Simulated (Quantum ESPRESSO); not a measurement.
# Electronic-structure run of W (part 2 of 2)

W (Im-3m, 1 atom in the cell); Kohn-Sham DFT of a periodic cell, PBE, spin-orbit coupling, PseudoDojo 0.4 FR PBE standard, no spin polarisation (Quantum ESPRESSO 7.5); cutoff 1006.82 eV, 12×12×12 k-mesh, fermi-dirac of 0.05 eV. The structure derives from an entry of the Crystallography Open Database.

Geometry of the input (Å; fractional positions):
```
-1.5823  1.5823  1.5823
1.5823  -1.5823  1.5823
1.5823  1.5823  -1.5823
W  0.0000  0.0000  0.0000
```

Log, continued:
```
          k = 0.4330 0.2165 0.2165 (  1157 PWs)   bands (ev):

   -51.2636 -51.2636 -22.7442 -22.7442 -13.3446 -13.3446 -12.6940 -12.6940
    17.7001  17.7001  19.2701  19.2701  20.3217  20.3217  24.3933  24.3933
    25.7249  25.7249  29.5990  29.5990  33.4142  33.4142  37.1124  37.1124
    38.8173  38.8173

          k = 0.5052 0.2887 0.2165 (  1157 PWs)   bands (ev):

   -51.2510 -51.2510 -22.7761 -22.7761 -13.4057 -13.4057 -12.7601 -12.7601
    17.8903  17.8903  19.3295  19.3295  20.5484  20.5484  24.7500  24.7500
    25.8298  25.8298  31.3787  31.3787  31.8100  31.8100  35.6745  35.6745
    39.0398  39.0398

          k = 0.5774 0.2887 0.2887 (  1160 PWs)   bands (ev):

   -51.2464 -51.2464 -22.7869 -22.7869 -13.4096 -13.4096 -12.8070 -12.8070
    18.1851  18.1851  19.6804  19.6804  20.0011  20.0011  25.1591  25.1591
    25.6431  25.6431  30.7177  30.7177  33.7184  33.7184  33.9377  33.9377
    39.9481  39.9481

          k = 0.1443 0.1443 0.1443 (  1142 PWs)   bands (ev):

   -51.3521 -51.3521 -22.5107 -22.5107 -12.7512 -12.7512 -12.3930 -12.3930
    14.7405  14.7405  20.3497  20.3497  20.3762  20.3762  23.6250  23.6250
    24.4546  24.4546  24.8014  24.8014  38.2490  38.2490  39.1725  39.1725
    39.5503  39.5503

          k = 0.2165 0.2165 0.1443 (  1134 PWs)   bands (ev):

   -51.3219 -51.3219 -22.5927 -22.5927 -12.9903 -12.9903 -12.4680 -12.4680
    15.9130  15.9130  19.7762  19.7762  19.9823  19.9823  24.4520  24.4520
    24.9797  24.9797  25.5151  25.5151  37.8869  37.8869  38.8781  38.8781
    39.9437  39.9437

          k = 0.2887 0.2887 0.1443 (  1143 PWs)   bands (ev):

   -51.2917 -51.2917 -22.6744 -22.6744 -13.2127 -13.2127 -12.5508 -12.5508
    16.8089  16.8089  19.3166  19.3166  20.2385  20.2385  24.6846  24.6846
    25.4232  25.4232  27.4070  27.4070  35.9076  35.9076  36.6933  36.6933
    40.2051  40.2051

          k = 0.3608 0.3608 0.1443 (  1149 PWs)   bands (ev):

   -51.2694 -51.2694 -22.7341 -22.7341 -13.3691 -13.3691 -12.6124 -12.6124
    16.9760  16.9760  19.0297  19.0297  21.4222  21.4222  24.9193  24.9193
    25.6982  25.6982  29.2102  29.2102  33.5885  33.5885  35.2066  35.2066
    39.0412  39.0412

          k = 0.4330 0.4330 0.1443 (  1150 PWs)   bands (ev):

   -51.2613 -51.2613 -22.7560 -22.7560 -13.4253 -13.4253 -12.6349 -12.6349
    16.9410  16.9410  18.9322  18.9322  22.2058  22.2058  24.9589  24.9589
    25.7906  25.7906  30.0053  30.0053  32.5580  32.5580  34.7069  34.7069
    38.5033  38.5033

          k =-0.0000-0.0000 0.1443 (  1141 PWs)   bands (ev):

   -51.3821 -51.3821 -22.4286 -22.4286 -12.4394 -12.4394 -12.3810 -12.3810
    13.5932  13.5932  21.0835  21.0835  21.2632  21.2632  21.7809  21.7809
    23.9309  23.9309  25.2296  25.2296  38.0826  38.0826  38.1434  38.1434
    38.1712  38.1712

          k = 0.2887 0.2165 0.2165 (  1139 PWs)   bands (ev):

   -51.2957 -51.2957 -22.6638 -22.6638 -13.1682 -13.1682 -12.5648 -12.5648
    17.0741  17.0741  19.4067  19.4067  19.5846  19.5846  24.6818  24.6818
    25.4046  25.4046  27.4687  27.4687  36.4258  36.4258  38.0623  38.0623
    38.8217  38.8217

          k = 0.3608 0.2887 0.2165 (  1149 PWs)   bands (ev):

   -51.2728 -51.2728 -22.7244 -22.7244 -13.3029 -13.3029 -12.6671 -12.6671
    17.7020  17.7020  19.1521  19.1521  20.0912  20.0912  24.9410  24.9410
    25.6957  25.6957  29.5382  29.5382  33.7465  33.7465  36.4889  36.4889
    38.0460  38.0460

          k = 0.4330 0.3608 0.2165 (  1157 PWs)   bands (ev):

   -51.2596 -51.2596 -22.7589 -22.7589 -13.3751 -13.3751 -12.7313 -12.7313
    17.6952  17.6952  19.0246  19.0246  21.1386  21.1386  25.1313  25.1313
    25.8407  25.8407  30.9875  30.9875  31.7858  31.7858  35.5172  35.5172
    37.6733  37.6733

          k = 0.0000-0.0722 0.2165 (  1143 PWs)   bands (ev):

   -51.3577 -51.3577 -22.4934 -22.4934 -12.6449 -12.6449 -12.4376 -12.4376
    14.4864  14.4864  20.8228  20.8228  21.0729  21.0729  22.5087  22.5087
    23.2687  23.2687  25.4957  25.4957  38.5524  38.5524  39.5692  39.5692
    39.6998  39.6998

          k = 0.4330 0.2887 0.2887 (  1156 PWs)   bands (ev):

   -51.2590 -51.2590 -22.7596 -22.7596 -13.3415 -13.3415 -12.7842 -12.7842
    18.1656  18.1656  19.3433  19.3433  20.2336  20.2336  25.2062  25.2062
    25.8114  25.8114  31.3287  31.3287  31.7067  31.7067  35.7830  35.7830
    37.4933  37.4933

          k = 0.5052 0.3608 0.2887 (  1158 PWs)   bands (ev):

   -51.2539 -51.2539 -22.7722 -22.7722 -13.3483 -13.3483 -12.8352 -12.8352
    18.2129  18.2129  19.4622  19.4622  20.4769  20.4769  25.3560  25.3560
    25.8507  25.8507  30.4048  30.4048  32.8113  32.8113  34.8212  34.8212
    37.7104  37.7104

          k = 0.0000-0.1443 0.2887 (  1141 PWs)   bands (ev):

   -51.3242 -51.3242 -22.5827 -22.5827 -12.9288 -12.9288 -12.4962 -12.4962
    15.6402  15.6402  20.2841  20.2841  20.6203  20.6203  23.2720  23.2720
    24.0261  24.0261  25.7051  25.7051  37.2908  37.2908  39.4059  39.4059
    41.8709  41.8710

          k = 0.0722-0.0722 0.2887 (  1143 PWs)   bands (ev):

   -51.3292 -51.3292 -22.5679 -22.5679 -12.8517 -12.8517 -12.5234 -12.5234
    15.5119  15.5119  20.5912  20.5912  20.7547  20.7547  22.7313  22.7313
    23.5652  23.5652  25.8308  25.8308  37.9986  37.9986  39.6362  39.6362
    41.2990  41.2990

          k =-0.0000-0.2165 0.3608 (  1144 PWs)   bands (ev):

   -51.2906 -51.2906 -22.6727 -22.6727 -13.1996 -13.1996 -12.5517 -12.5517
    16.4505  16.4505  19.7724  19.7724  20.6683  20.6683  23.8607  23.8607
    25.6521  25.6521  26.1140  26.1140  35.5717  35.5717  37.7487  37.7487
    42.6250  42.6250

          k = 0.0722-0.1443 0.3608 (  1140 PWs)   bands (ev):

   -51.2963 -51.2963 -22.6544 -22.6544 -13.1019 -13.1019 -12.5974 -12.5974
    16.5750  16.5750  19.9618  19.9618  20.5135  20.5135  23.0778  23.0778
    25.1348  25.1348  26.0948  26.0948  36.2504  36.2504  39.4715  39.4715
    42.2088  42.2089

          k = 0.0000-0.2887 0.4330 (  1153 PWs)   bands (ev):

   -51.2659 -51.2659 -22.7391 -22.7391 -13.3898 -13.3898 -12.5910 -12.5910
    16.6049  16.6049  19.4281  19.4281  21.4696  21.4696  24.1981  24.1981
    26.2825  26.2825  27.8249  27.8249  34.2888  34.2888  35.8076  35.8076
    40.0911  40.0911

          k = 0.0722-0.2165 0.4330 (  1147 PWs)   bands (ev):

   -51.2676 -51.2676 -22.7297 -22.7297 -13.3149 -13.3149 -12.6542 -12.6542
    17.0679  17.0679  19.7128  19.7128  20.5676  20.5676  23.6825  23.6825
    25.9607  25.9607  27.5101  27.5101  34.8345  34.8345  37.6237  37.6237
    40.5350  40.5350

          k = 0.1443-0.1443 0.4330 (  1153 PWs)   bands (ev):

   -51.2682 -51.2682 -22.7258 -22.7258 -13.2731 -13.2731 -12.6941 -12.6941
    17.4594  17.4594  19.3502  19.3502  20.6121  20.6121  23.3807  23.3807
    25.6241  25.6241  27.5812  27.5812  35.0940  35.0940  38.8403  38.8403
    40.5334  40.5334

          k =-0.8660-0.3608-0.3608 (  1148 PWs)   bands (ev):

   -51.2568 -51.2568 -22.7635 -22.7635 -13.4578 -13.4578 -12.6051 -12.6051
    16.5725  16.5725  19.3073  19.3073  22.0294  22.0294  24.0677  24.0677
    26.8059  26.8059  28.7087  28.7087  33.5526  33.5526  35.1559  35.1559
    38.8432  38.8432

          k =-0.7939-0.2887-0.3608 (  1151 PWs)   bands (ev):

   -51.2510 -51.2510 -22.7733 -22.7733 -13.4353 -13.4353 -12.6853 -12.6853
    17.0583  17.0583  19.6185  19.6185  21.0234  21.0234  23.7215  23.7215
    26.8073  26.8073  29.1484  29.1484  33.3752  33.3752  36.4224  36.4224
    38.8182  38.8182

          k =-0.7217-0.2165-0.3608 (  1149 PWs)   bands (ev):

   -51.2476 -51.2476 -22.7779 -22.7779 -13.3980 -13.3980 -12.7615 -12.7615
    17.8217  17.8217  19.3064  19.3064  20.4688  20.4688  23.9124  23.9124
    25.9001  25.9001  29.7914  29.7914  33.3435  33.3435  37.1991  37.1991
    39.6898  39.6898

          k =-0.7217-0.2887-0.2887 (  1157 PWs)   bands (ev):

   -51.2401 -51.2401 -22.7970 -22.7970 -13.4436 -13.4436 -12.7854 -12.7854
    17.8075  17.8075  19.5766  19.5766  20.2513  20.2513  24.0196  24.0196
    26.4205  26.4205  31.1246  31.1246  32.1539  32.1539  36.1346  36.1346
    39.6247  39.6247

          k =-0.6495-0.2165-0.2887 (  1154 PWs)   bands (ev):

   -51.2361 -51.2361 -22.8053 -22.8053 -13.4399 -13.4399 -12.8300 -12.8300
    18.5071  18.5071  19.1472  19.1472  19.8656  19.8656  24.7396  24.7396
    25.7431  25.7431  31.4703  31.4703  32.5087  32.5087  35.3044  35.3044
    41.2240  41.2240

          k = 0.2887 0.2887 0.2887 (  1151 PWs)   bands (ev):

   -51.2762 -51.2762 -22.7163 -22.7163 -13.2651 -13.2651 -12.6846 -12.6846
    18.3026  18.3026  19.1012  19.1012  19.2896  19.2896  25.1998  25.1998
    25.5811  25.5811  29.6832  29.6832  34.0957  34.0957  36.7774  36.7774
    37.3397  37.3397

          k = 0.3608 0.3608 0.2887 (  1151 PWs)   bands (ev):

   -51.2619 -51.2619 -22.7533 -22.7533 -13.3061 -13.3061 -12.8062 -12.8062
    18.5528  18.5528  19.0786  19.0786  20.0462  20.0462  25.4370  25.4370
    25.8270  25.8270  31.3119  31.3119  31.7774  31.7774  35.9243  35.9243
    36.6379  36.6379

          k = 0.4330 0.4330 0.2887 (  1154 PWs)   bands (ev):

   -51.2567 -51.2567 -22.7666 -22.7666 -13.3129 -13.3129 -12.8598 -12.8598
    18.4709  18.4709  19.0470  19.0470  20.7193  20.7193  25.5222  25.5222
    25.9048  25.9048  30.3435  30.3435  32.4693  32.4693  35.5975  35.5975
    36.3362  36.3362

          k = 0.0000 0.0000 0.2887 (  1164 PWs)   bands (ev):

   -51.3344 -51.3344 -22.5525 -22.5525 -12.7453 -12.7453 -12.5767 -12.5767
    15.3268  15.3268  21.1515  21.1515  21.3794  21.3794  21.9053  21.9053
    22.6727  22.6727  25.9526  25.9526  38.7658  38.7658  40.2466  40.2466
    40.9328  40.9328

          k = 0.4330 0.3608 0.3608 (  1154 PWs)   bands (ev):

   -51.2556 -51.2556 -22.7690 -22.7690 -13.2595 -13.2595 -12.9395 -12.9395
    18.7871  18.7871  19.5012  19.5012  20.0894  20.0894  25.6753  25.6753
    25.9258  25.9258  29.8339  29.8339  33.3157  33.3157  35.0078  35.0078
    36.2232  36.2232

          k = 0.0000-0.0722 0.3608 (  1150 PWs)   bands (ev):

   -51.3026 -51.3026 -22.6339 -22.6339 -12.9701 -12.9701 -12.6656 -12.6656
    16.4160  16.4160  20.4319  20.4319  21.0776  21.0776  22.1816  22.1816
    23.7937  23.7937  26.1257  26.1257  37.0249  37.0249  40.8725  40.8725
    42.2813  42.2813

          k =-0.0000-0.1443 0.4330 (  1150 PWs)   bands (ev):

   -51.2706 -51.2706 -22.7159 -22.7159 -13.2135 -13.2135 -12.7217 -12.7217
    17.2234  17.2234  19.8165  19.8165  20.6940  20.6940  22.9510  22.9510
    25.5642  25.5642  26.3647  26.3647  35.8735  35.8735  39.5329  39.5329
    41.5129  41.5129

          k = 0.0722-0.0722 0.4330 (  1150 PWs)   bands (ev):

   -51.2716 -51.2716 -22.7105 -22.7105 -13.1519 -13.1519 -12.7730 -12.7730
    17.3593  17.3593  19.5721  19.5721  21.2759  21.2759  22.4912  22.4912
    24.9212  24.9212  26.3128  26.3128  36.3542  36.3542  40.5992  40.5992
    41.8618  41.8619

          k = 0.0000-0.2165 0.5052 (  1153 PWs)   bands (ev):

   -51.2470 -51.2470 -22.7764 -22.7764 -13.3886 -13.3886 -12.7575 -12.7575
    17.3374  17.3374  20.0421  20.0421  20.3998  20.3998  23.1255  23.1255
    27.1687  27.1687  27.7399  27.7399  34.4663  34.4663  37.9211  37.9211
    39.1684  39.1684

          k = 0.0722-0.1443 0.5052 (  1147 PWs)   bands (ev):

   -51.2447 -51.2447 -22.7772 -22.7772 -13.3288 -13.3288 -12.8373 -12.8373
    17.8695  17.8695  19.1314  19.1314  21.0081  21.0081  23.1337  23.1337
    25.8845  25.8845  27.7549  27.7549  35.2798  35.2798  38.7361  38.7361
    40.2024  40.2024

          k =-0.8660-0.2887-0.2887 (  1140 PWs)   bands (ev):

   -51.2384 -51.2384 -22.7987 -22.7987 -13.4516 -13.4516 -12.7700 -12.7700
    17.2659  17.2659  20.2666  20.2666  20.3632  20.3632  22.9349  22.9349
    28.2994  28.2994  28.6444  28.6444  33.2154  33.2154  37.4386  37.4386
    38.1001  38.1001

          k =-0.7939-0.2165-0.2887 (  1156 PWs)   bands (ev):

   -51.2292 -51.2292 -22.8159 -22.8159 -13.4333 -13.4333 -12.8682 -12.8682
    17.7716  17.7716  19.4675  19.4675  20.5824  20.5824  23.2224  23.2224
    27.1375  27.1375  29.7669  29.7669  33.2122  33.2122  37.0226  37.0226
    39.6839  39.6839

          k =-0.7217-0.1443-0.2887 (  1158 PWs)   bands (ev):

   -51.2258 -51.2258 -22.8219 -22.8219 -13.4172 -13.4172 -12.9147 -12.9147
    18.4575  18.4575  18.6271  18.6271  20.5312  20.5312  24.1265  24.1265
    25.9769  25.9769  30.1472  30.1472  33.4437  33.4437  36.7364  36.7364
    40.8908  40.8908

          k =-0.7217-0.2165-0.2165 (  1159 PWs)   bands (ev):

   -51.2188 -51.2188 -22.8382 -22.8382 -13.4506 -13.4506 -12.9414 -12.9414
    18.3526  18.3526  18.9718  18.9718  20.0375  20.0375  24.6079  24.6079
    26.3215  26.3215  31.7396  31.7396  32.3606  32.3606  35.1429  35.1429
    41.8704  41.8704

          k = 0.4330 0.4330 0.4330 (  1160 PWs)   bands (ev):

   -51.2544 -51.2544 -22.7720 -22.7720 -13.1140 -13.1140 -13.1140 -13.1140
    19.1464  19.1464  19.7667  19.7667  19.7667  19.7667  25.9001  25.9001
    25.9001  25.9001  29.2053  29.2053  34.4213  34.4213  35.0114  35.0114
    35.0114  35.0114

          k = 0.0000 0.0000 0.4330 (  1136 PWs)   bands (ev):

   -51.2729 -51.2729 -22.7044 -22.7044 -13.0638 -13.0638 -12.8478 -12.8478
    17.3305  17.3305  19.7268  19.7268  21.7432  21.7432  22.2692  22.2692
    23.9874  23.9874  26.1359  26.1359  36.9489  36.9489  41.2518  41.2518
    42.2183  42.2184

          k =-0.0000-0.0722 0.5052 (  1159 PWs)   bands (ev):

   -51.2431 -51.2431 -22.7757 -22.7757 -13.2345 -13.2345 -12.9404 -12.9404
    17.9451  17.9451  18.8930  18.8930  21.9754  21.9754  22.7864  22.7864
    25.3575  25.3575  26.4085  26.4085  36.8813  36.8813  39.3262  39.3262
    40.6893  40.6894

          k = 0.0000-0.1443 0.5774 (  1150 PWs)   bands (ev):

   -51.2212 -51.2212 -22.8284 -22.8284 -13.3832 -13.3832 -12.9769 -12.9769
    17.8725  17.8725  18.7560  18.7560  21.8361  21.8361  22.8929  22.8929
    27.1669  27.1669  28.0494  28.0494  34.7627  34.7627  37.5242  37.5242
    40.0933  40.0933

          k = 0.0722-0.0722 0.5774 (  1154 PWs)   bands (ev):

   -51.2183 -51.2183 -22.8327 -22.8327 -13.3457 -13.3457 -13.0369 -13.0369
    18.1526  18.1526  18.2474  18.2474  22.0586  22.0586  23.6834  23.6834
    26.0079  26.0079  27.8461  27.8461  35.6109  35.6109  37.6803  37.6803
    40.1690  40.1690

          k =-0.8660-0.2165-0.2165 (  1152 PWs)   bands (ev):

   -51.2131 -51.2131 -22.8478 -22.8478 -13.4388 -13.4388 -12.9876 -12.9876
    17.7058  17.7058  18.8598  18.8598  21.7537  21.7537  22.7848  22.7848
    28.2221  28.2221  29.7065  29.7065  32.7464  32.7464  36.3190  36.3190
    40.5624  40.5624

          k =-0.7939-0.1443-0.2165 (  1156 PWs)   bands (ev):

   -51.2039 -51.2039 -22.8658 -22.8658 -13.4257 -13.4257 -13.0734 -13.0734
    17.8248  17.8248  18.2714  18.2714  21.7894  21.7894  24.2403  24.2403
    27.0546  27.0546  30.2139  30.2139  33.0770  33.0770  35.5608  35.5608
    41.6117  41.6117

          k =-0.7217-0.1443-0.1443 (  1156 PWs)   bands (ev):

   -51.1975 -51.1975 -22.8795 -22.8795 -13.4426 -13.4426 -13.1067 -13.1067
    17.8894  17.8894  17.9974  17.9974  21.6004  21.6004  25.9152  25.9152
    26.1539  26.1539  31.6890  31.6890  32.8661  32.8661  33.5208  33.5208
    43.5414  43.5414

          k =-0.0000-0.0000 0.5774 (  1152 PWs)   bands (ev):

   -51.2155 -51.2155 -22.8364 -22.8364 -13.2800 -13.2800 -13.1222 -13.1222
    18.0346  18.0346  18.1002  18.1002  23.0834  23.0834  23.7631  23.7631
    25.6482  25.6482  26.6525  26.6525  36.9434  36.9434  38.5752  38.5752
    38.8706  38.8706

          k = 0.0000-0.0722 0.6495 (  1153 PWs)   bands (ev):

   -51.1952 -51.1952 -22.8814 -22.8814 -13.3745 -13.3745 -13.1867 -13.1867
    17.5730  17.5730  17.8124  17.8124  23.5529  23.5529  24.2868  24.2868
    26.9879  26.9879  28.2689  28.2689  34.4060  34.4060  35.9859  35.9859
    40.7012  40.7012

          k =-0.8660-0.1443-0.1443 (  1148 PWs)   bands (ev):

   -51.1878 -51.1878 -22.8980 -22.8980 -13.4211 -13.4211 -13.1969 -13.1969
    17.3891  17.3891  17.7014  17.7014  23.5971  23.5971  24.3400  24.3400
    27.9945  27.9945  30.2680  30.2680  32.2183  32.2183  34.5650  34.5650
    42.0004  42.0004

          k =-0.7939-0.0722-0.1443 (  1158 PWs)   bands (ev):

   -51.1819 -51.1819 -22.9098 -22.9098 -13.4144 -13.4144 -13.2465 -13.2465
    17.2888  17.2888  17.4253  17.4253  23.7840  23.7840  25.8282  25.8282
    27.1744  27.1744  30.2764  30.2764  32.5902  32.5902  33.8124  33.8124
    41.6415  41.6415

          k = 0.0000 0.0000 0.7217 (  1164 PWs)   bands (ev):

   -51.1762 -51.1762 -22.9209 -22.9209 -13.3765 -13.3765 -13.3244 -13.3244
    17.0702  17.0702  17.2208  17.2208  25.2578  25.2578  25.9982  25.9982
    27.1831  27.1831  28.8801  28.8801  32.8597  32.8597  34.2494  34.2494
    40.3413  40.3413

          k =-0.8660-0.0722-0.0722 (  1158 PWs)   bands (ev):

   -51.1692 -51.1692 -22.9355 -22.9355 -13.4051 -13.4051 -13.3453 -13.3453
    16.9123  16.9123  16.9699  16.9699  25.8148  25.8148  26.5411  26.5411
    27.8758  27.8758  29.9845  29.9845  31.7519  31.7519  32.6919  32.6919
    39.9547  39.9547

          k =-0.8660-0.8660-0.8660 (  1168 PWs)   bands (ev):

   -51.1624 -51.1624 -22.9493 -22.9493 -13.3986 -13.3986 -13.3986 -13.3986
    16.7197  16.7197  16.7197  16.7197  27.5202  27.5202  27.5202  27.5202
    28.2451  28.2451  28.9947  28.9947  31.5831  31.5831  31.5831  31.5831
    38.7095  38.7095

     the Fermi energy is    22.4763 ev

!    total energy              =    -152.00236076 Ry
     estimated scf accuracy    <          1.1E-10 Ry
     smearing contrib. (-TS)   =      -0.00025666 Ry
     internal energy E=F+TS    =    -152.00210410 Ry

     The total energy is F=E-TS. E is the sum of the following terms:
     one-electron contribution =     -15.52617653 Ry
     hartree contribution      =      16.05896861 Ry
     xc contribution           =     -33.26359830 Ry
     ewald contribution        =    -119.27129788 Ry

     convergence has been achieved in   8 iterations

     Forces acting on atoms (cartesian axes, Ry/au):

     atom    1 type  1   force =     0.00000000    0.00000000    0.00000000

     Total force =     0.000000     Total SCF correction =     0.000000

     Computing stress (Cartesian axis) and pressure

          total   stress  (Ry/bohr**3)                   (kbar)     P=       70.54
   0.00047950   0.00000000   0.00000000           70.54        0.00        0.00
   0.00000000   0.00047950   0.00000000            0.00       70.54        0.00
   0.00000000   0.00000000   0.00047950            0.00        0.00       70.54

=------------------------------------------------------------------------------=
   JOB DONE.
=------------------------------------------------------------------------------=
```

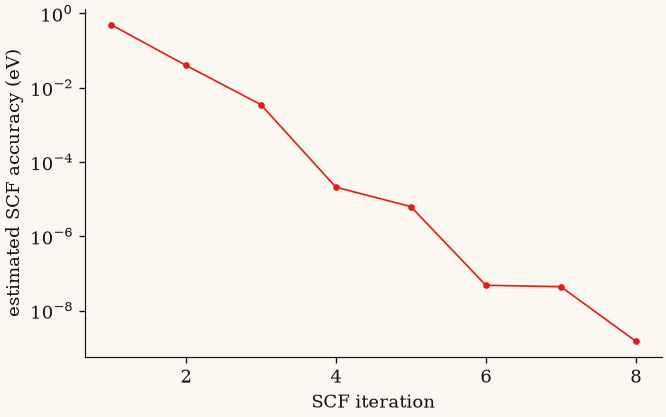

Fig. 1: Convergence of the self-consistent field: estimated SCF accuracy against the iteration. The field takes 8 iterations in all.

Results in brief:

- outcome: converged
- space group (tolerance 0.01 Å): Im-3m (229)
- electrons treated: 14
- free energy: −2068.0975 eV
- Fermi energy: 22.476 eV
- gap on the k-point mesh: none (metallic)
- pressure: 7.05 GPa
- largest force (length of the vector): under 0.001 eV/Å
- wall time: 2.2 min
- peak memory: 0.11 GiB

The cell is under a pressure of 7.1 GPa at this level, so it is not at its volume of zero pressure.

Hardware used: one thread of Arm Neoverse V1. The host was shared with other jobs.
